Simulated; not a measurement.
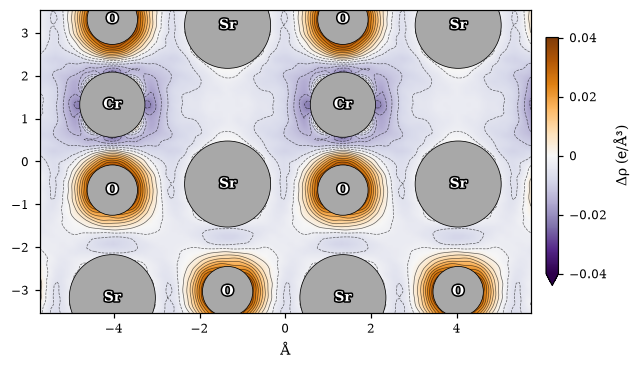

Sr2CrO4. Difference of the valence pseudo-densities of two functionals at the same geometry, on the (001) plane of the calculation cell: r2SCAN less PBEsol.

Both computed with an electronic-structure code (plane waves, PAW), on the same k-point mesh. Grey discs cover the atomic cores.

```xyz
7
Lattice="-3.8037 3.8037 0.0000 1.9019 -1.9019 6.3541 0.0000 3.8037 0.0000" Properties=species:S:1:pos:R:3 pbc="T T T"
Sr   -1.9019    1.9019    1.8515
Sr    0.0000    0.0000    4.5027
Cr    0.0000    0.0000    0.0000
O    -1.9019    1.9019    4.3612
O     0.0000    0.0000    1.9930
O     0.0000    1.9019    0.0000
O    -1.9019    3.8037    0.0000
```

Where does the change of functional move the electrons?

Answer. Against PBEsol, r2SCAN gives less density around Cr (−0.012 e/Å³ on average at 1.0 Å from the nucleus), more density around O (+0.019 e/Å³ on average at 0.7 Å from the nucleus) and a change of −0.009 e/Å³ at the midpoint of Sr–O and −0.005 e/Å³ at the midpoint of Cr–O.

Wall times with 7 atoms in the input: PBEsol single point, 5.3 min; r2SCAN single point, 11 min. They ran on 2 threads of Arm Neoverse V1. The times give a sense of scale, and aren't a controlled comparison. The hosts were shared, so the times are rough. The program was a development build.
